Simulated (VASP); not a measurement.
System: AlH₃.

```xyz
24
Lattice="4.4902 0.0000 0.0000 -2.2451 3.8887 0.0000 0.0000 0.0000 11.8431" Properties=species:S:1:pos:R:3 pbc="T T T"
Al    0.0000    2.5925    1.9739
Al    0.0000    0.0000    5.9215
Al    2.2451    1.2962    9.8692
Al    0.0000    0.0000    0.0000
Al    2.2451    1.2962    3.9476
Al    0.0000    2.5925    7.8954
H    -0.8409    3.7283    0.9869
H     3.6493    1.1359    4.9346
H     1.4042    2.4321    8.8823
H     1.4042    2.7528    0.9869
H     1.4041    0.1604    4.9346
H    -0.8410    1.4566    8.8823
H     2.8083    0.0000    2.9608
H     0.5632    1.2962    6.9084
H     2.8083    2.5925   10.8562
H    -1.4042    2.4321    2.9608
H     0.8410    3.7283    6.9084
H     0.8409    1.1359   10.8562
H     0.8410    1.4566    2.9608
H    -1.4041    2.7528    6.9084
H     3.0860    0.1604   10.8562
H    -0.5632    1.2962    0.9869
H     1.6819    2.5925    4.9346
H     1.6819    0.0000    8.8823
```

Space group R-3c; a structure from a database of computed crystals, not necessarily the ambient phase.

Theory: Kohn-Sham DFT of a periodic cell, PBE, VASP PAW PBE potentials, recommended in VASP.

Question: What can the converged valence pseudo-density and electron localisation function tell about the bonding?

Answer: Al–H (1.72 Å): the density is about 0.32 e/Å³ at the midpoint; the ELF climbs to about 1 towards the hydrogen.

Question: Metal or insulator at this level of theory?

Answer: It is gapped, with a Kohn–Sham gap of 2.1 eV on the k-point mesh (the band edges may lie off the mesh, which would make the gap smaller).

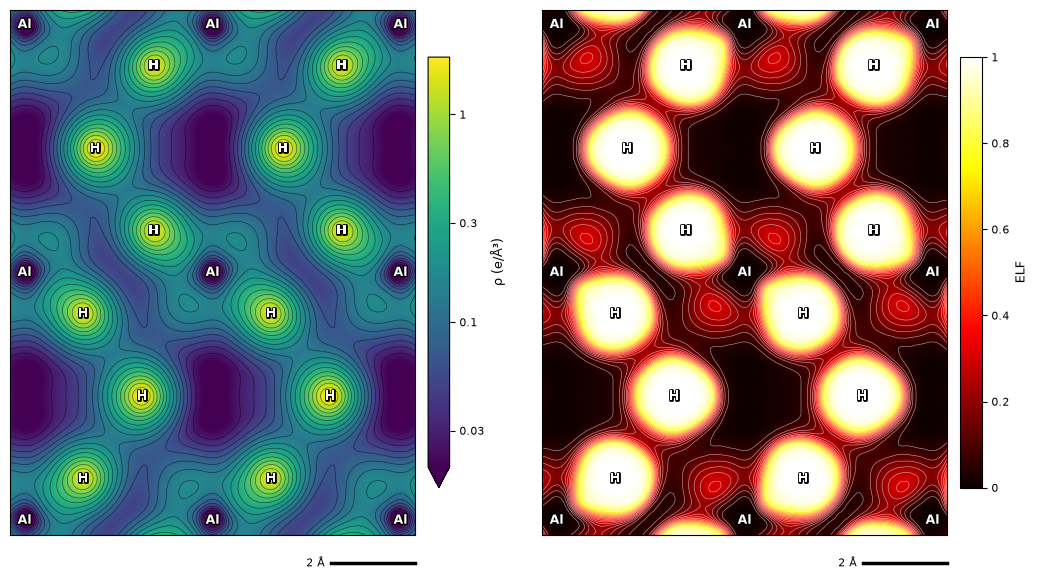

Computed valence pseudo-density and electron localisation function on the (100) plane of the conventional cell, in this order. 

Core electrons are frozen (PAW), and the valence fields are smoothed inside the atomic spheres.

Timing: the PBE single point behind this (8 atoms in its input) took 49 s (wall time) on one MPI rank of Intel Xeon Platinum 8375C (Ice Lake). The command was `mpirun -np 1 vasp_std > vasp.out`. The host was shared, so the time is rough.
